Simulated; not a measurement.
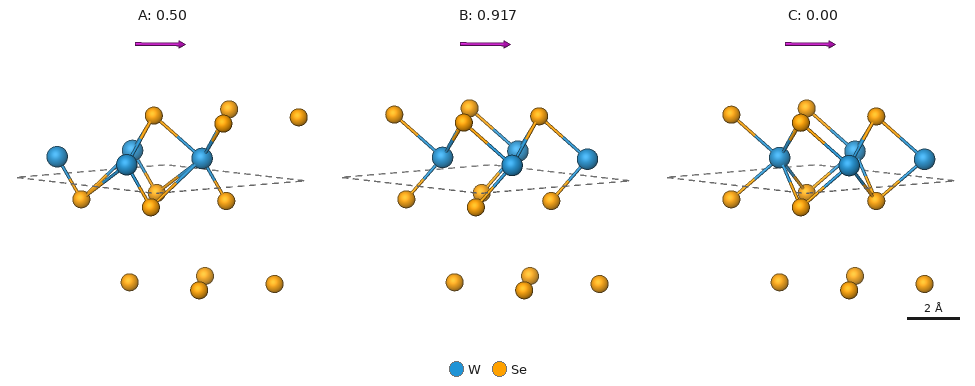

Crystalline WSe2 (P6_3/mmc): the crystal above a cut along the (0 0 1) plane of the conventional cell (between a plane of Se below and one of W above, 1.67 Å apart) is slid rigidly by fractions of an in-plane lattice vector 5.67 Å long (a generalised stacking fault). One cut stands in each cell, which starts 13.2 Å high; nothing is relaxed, and the dashed outline marks the cut, the arrow on top the direction of slip. The picture is a ball-and-stick view of the layers on both sides of the cut, seen from the side, nearly along the cut plane.

These are results of DFT PBEsol, scalar-relativistic, plane waves, PAW, not measurements. Set-up: plane-wave cutoff 420 eV; k-point mesh 9 × 9 × 2; occupations gaussian; smearing width 0.05 eV; no spin polarisation. Energies (free energies at the smearing named) are counted from the relaxed crystal.

**Rank the frames from lowest to highest energy.**

Lowest first: C (the slip 0.00, 0 mJ/m²), B (the slip 0.917, 2053 mJ/m²), A (the slip 0.50, 8635 mJ/m²). Over the whole scan: the curve starts and ends at zero, since a full lattice vector restores the crystal. Its highest computed point is 21777 mJ/m² at slip 0.667. The local minimum at 0.333 (1338 mJ/m²) is a metastable fault on this line; the lower of the two humps that part it from the perfect crystal is 3241 mJ/m² high. The path isn't symmetric about half-way. Relaxation across the fault would lower the values. The band gap on the mesh, 1.14 eV in the reference, closes at 0.167, 0.25, 0.333, 0.417, 0.50.

Limits of the set-up: layers or molecules are held without a dispersion correction, so any spacing between them is unreliable.

Run times: 12 of the runs behind this (PBEsol single point; inputs of 6 atoms) took 6.8 to 26 s of wall time each (median 17 s), on 2 threads of AMD EPYC 7R43 (Zen 3). Launch command: `dft run input.yaml --threads 2 --pin off --max-ram 5120MiB --backend cpu --events-out ev --progress --plain --runs-dir out`. The hosts were shared, and the program was a development build.
